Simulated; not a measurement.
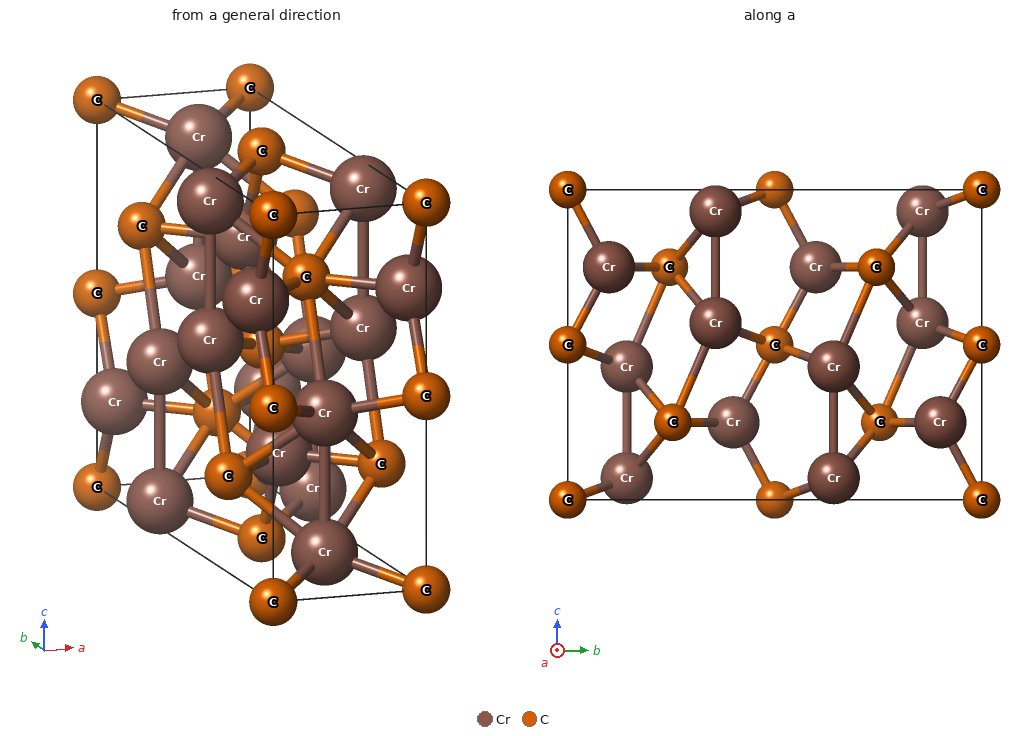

Ball-and-stick model, viewed from a general direction and along the a axis. The parallelepiped is the conventional unit cell.

### Which compound is drawn?

Cr$_{3}$C$_{2}$. The cell holds 12 Cr, 8 C, counting shared atoms by their share.

### Which Bravais lattice does it have?

Base-centred orthorhombic.

### State the space group and its number.

Cmcm (No. 63), with Cr on 4c, Cr on 8f, C on 4c and C on 4a.

The cell started as a structure listed in the Materials Project. Earlier steps of the study may have refined or changed the cell and positions. It went into a calculation with the program.

At this level of theory the cell isn't at rest (stretched, at -5 GPa), so its distances can differ from those at equilibrium, the more so the softer the solid.

Run time: the r2SCAN single point behind this (10 atoms in its input) needed 2.2 min on 4 threads of Intel Xeon Platinum 8259CL (Skylake/Cascade Lake), with a peak memory of 2.5 GiB. The host was shared, so the time is rough. The program was a development build.
